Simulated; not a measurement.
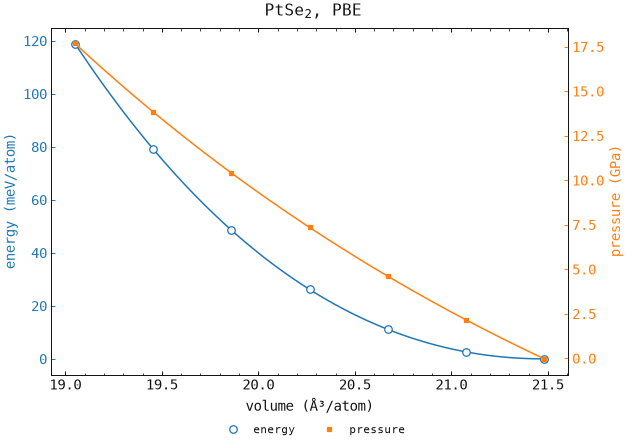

The plot gives the computed energy and pressure against volume for PtSe₂, space group P-3m1 (No. 164).

Structure:
```
Pt Se
1.0
     3.72400    0.00000    0.00000
    -1.86200    3.22508    0.00000
     0.00000    0.00000    5.06200
Pt Se
1 2
Direct
  0.00000 0.00000 0.00000
  0.66667 0.33333 0.75000
  0.33333 0.66667 0.25000
```

Calculation: plane-wave DFT, spinors without magnetism; energies at scaled volumes of the given cell, shape and fractions fixed, counted from the fit's minimum, third-order Birch-Murnaghan fit. Level: PBE, spin-orbit coupling, no spin polarisation.

```
       setting        value
        k mesh        8×8×5
   occupations  Fermi–Dirac
smearing width      0.05 eV
    potentials   built-in PAW
   wave cutoff       420 eV
density cutoff      1680 eV
```

Question: What equilibrium volume and bulk modulus follow from the curve?

Answer: A third-order Birch–Murnaghan fit gives V0 = 21.47 Å³/atom, B0 = 110 GPa and B′ = 4.9.

Question: Read off the course of the pressure.

Answer: It falls from 17.68 GPa at volume 19.05 Å³/atom to −0.03 GPa at 21.48 Å³/atom.

Note: the fit and the printed pressures may not fully agree, or the minimum may lie near the end of the range; the atomic fractions, and in a volume scan the shape, are frozen while scaling, which makes layered, chain and framework solids too stiff.

Run time: the PBE equation of state with spin-orbit coupling behind this (3 atoms in its input) needed 58 s of wall time on 2 threads of Intel Xeon at 2.6 GHz (Ice Lake). The host was shared, and the program was a development build.
